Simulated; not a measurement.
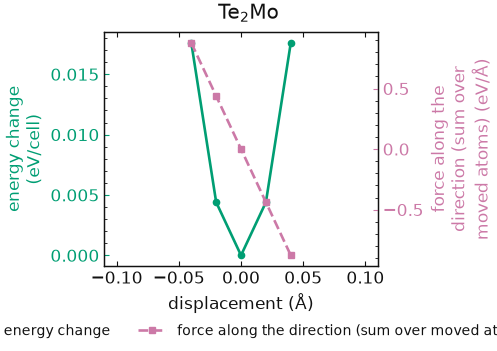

Plotted: energy change and force along the direction (sum over moved atoms) against displacement for Te₂Mo, space group P-6m2 (No. 187).

Starting cell:
```xyz
3
Lattice="3.5613 0.0000 0.0000 -1.7806 3.0841 0.0000 0.0000 0.0000 17.5238" Properties=species:S:1:pos:R:3 pbc="T T T"
Te    0.0000    2.0561   15.7348
Te    0.0000    2.0561    1.7890
Mo    0.0000    0.0000    0.0000
```

How it was computed, with an electronic-structure code: one atom of a crystal moved along a line, all else fixed, by plane-wave density functional theory with PAW datasets, free energies less that of the undisturbed cell; scalar-relativistic. Level: r2SCAN, no spin polarisation.

```csv
setting,value
wave cutoff,500 eV
k mesh,12×12×2
occupations,Gaussian
smearing width,0.05 eV
k shift,"(0, 0, 0) (mesh steps)"
start,relaxed
moved atom,3
direction,"(0, 0, 1) (Cartesian unit vector)"
```

The points at displacement −0.08, −0.04, 0.02, 0.06 and 0.1 follow from computed ones by symmetry.

The points at displacement −0.10 Å, −0.08 Å, −0.06 Å, 0.06 Å, 0.08 Å, 0.09 Å and 0.10 Å are left out of the plot. What values does the calculation give there?

```csv
displacement (Å),energy change (eV/cell),force along the direction (sum over moved atoms) (eV/Å)
-0.10,0.1097,2.20
-0.08,0.0702,1.76
-0.06,0.0395,1.32
0.06,0.0395,-1.32
0.08,0.0702,-1.76
0.09,0.0889,-1.98
0.10,0.1097,-2.20
```

Run times: 7 of the runs behind this (r2SCAN single point; inputs of 3 atoms) took 59 to 95 s of wall time each (median 66 s), on one thread of Intel Xeon at 2.5 GHz (Skylake/Cascade Lake). Launch command: `dft run input.yaml --threads 1 --pin off --max-ram 2560MiB --backend cpu --events-out ev --progress --plain --runs-dir out`. The hosts were shared, and the program was a development build.
